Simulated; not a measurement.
Here is a crystal structure:

```
Mo Se
1.0
     3.27620    0.00000    0.00000
    -1.63810    2.83727    0.00000
     0.00000    0.00000   12.43177
Mo Se
2 4
Direct
  0.66667 0.33333 0.24397
  0.33333 0.66667 0.75603
  0.66667 0.33333 0.62134
  0.33333 0.66667 0.10927
  0.66667 0.33333 0.89073
  0.33333 0.66667 0.37866
```

**What would you see if this were drawn?**

Formula: MoSe₂. It belongs to space group P-3m1 (No. 164) and has a primitive hexagonal lattice. Content of the cell: 2 Mo, 4 Se (Z = 2). Mo is surrounded by six Se in a trigonal prismatic arrangement at 2.53 Å. About every Se there are three Mo in a trigonal pyramidal arrangement at 2.53 Å. Some metal-metal contacts may not be counted. The contacts within bonding distance build MoSe2 layers parallel to (001).

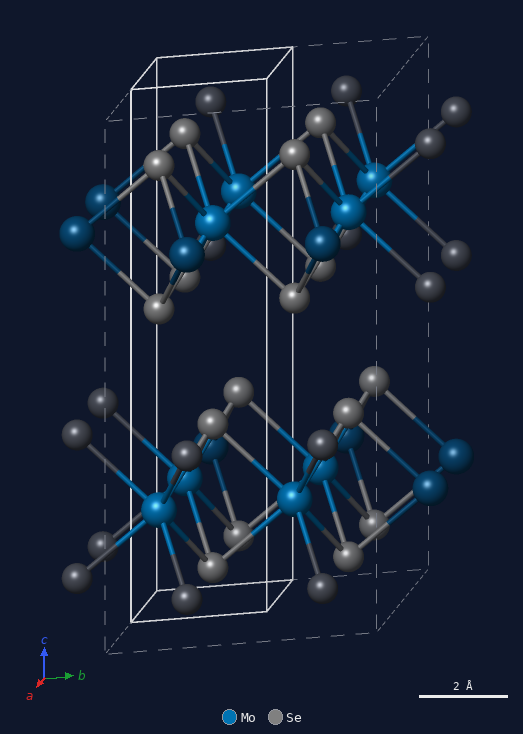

Drawn in the ball-and-stick manner and seen slightly off an axis. The picture spans 2×2×1 cells, one conventional unit cell being drawn with solid lines. Every bond is drawn to its end, so some atoms lie outside the box, in fainter colours. Colours: molybdenum blue, selenium grey.

The structure was taken from a structure as deposited in the Crystallography Open Database. The crystal was then opened or pressed together across a cut. It went into a calculation with the program.

Timing: the PBE+D3(BJ) single point behind this (6 atoms in its input) took 2.4 s on 2 threads of Intel Xeon 6975P-C (Granite Rapids), with a peak memory of 0.52 GiB. Launch command: `dft run input.yaml --threads 2 --pin off --max-ram 5120MiB --backend cpu --events-out ev --progress --plain --runs-dir out`. The host was shared, so the time is rough. The program was a development build.
